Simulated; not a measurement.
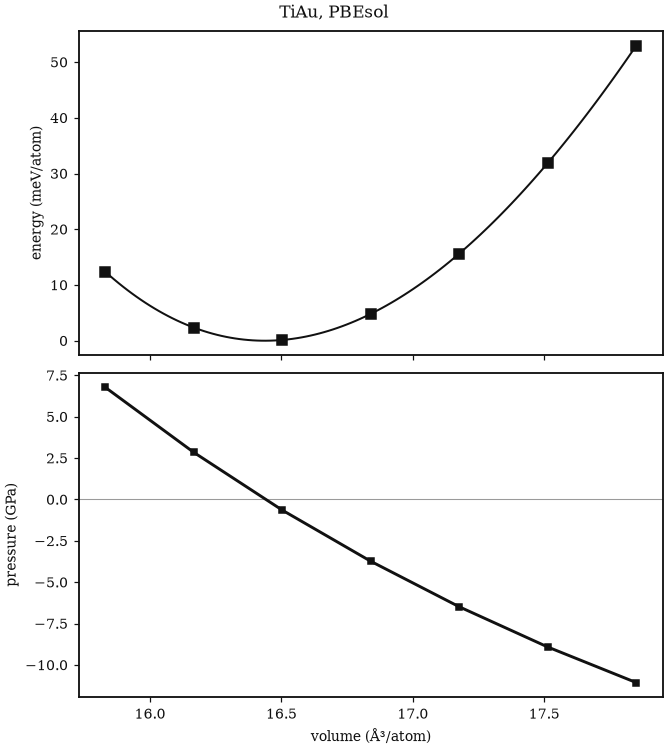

The figure shows the energy and pressure against volume for TiAu, space group P4/nmm (No. 129).

Cell as given: a = 3.322 Å, b = 3.322 Å, c = 6.103 Å, α = 90.00°, β = 90.00°, γ = 90.00°; 4 atoms.

Calculation: all-electron LAPW DFT, no spin polarisation; energies at scaled volumes of the given cell, shape and fractions fixed, counted from the fit's minimum, third-order Birch-Murnaghan fit. Level: PBEsol.

- k mesh: 8×8×5
- occupations: Fermi–Dirac
- smearing width: 0.05 eV
- potentials: all electron LAPW, scalar relativistic
- program settings: basis error eV/atom 0.001

Tabulate the plotted points.

```
volume (Å³/atom)  energy (meV/atom)  pressure (GPa)
           15.83              12.39            6.77
           16.17               2.36            2.84
           16.50               0.13           -0.65
           16.84               4.82           -3.74
           17.18              15.63           -6.49
           17.51              31.89           -8.92
           17.85              52.95          -11.07
```

Caveats: spin-orbit coupling left out, heavy elements; the atomic fractions, and in a volume scan the shape, are frozen while scaling, which makes layered, chain and framework solids too stiff.

Run time: the PBEsol equation of state behind this (4 atoms in its input) needed 2.9 min of wall time on 2 threads of AMD EPYC 7R43 (Zen 3). The host was shared, and the program was a development build.
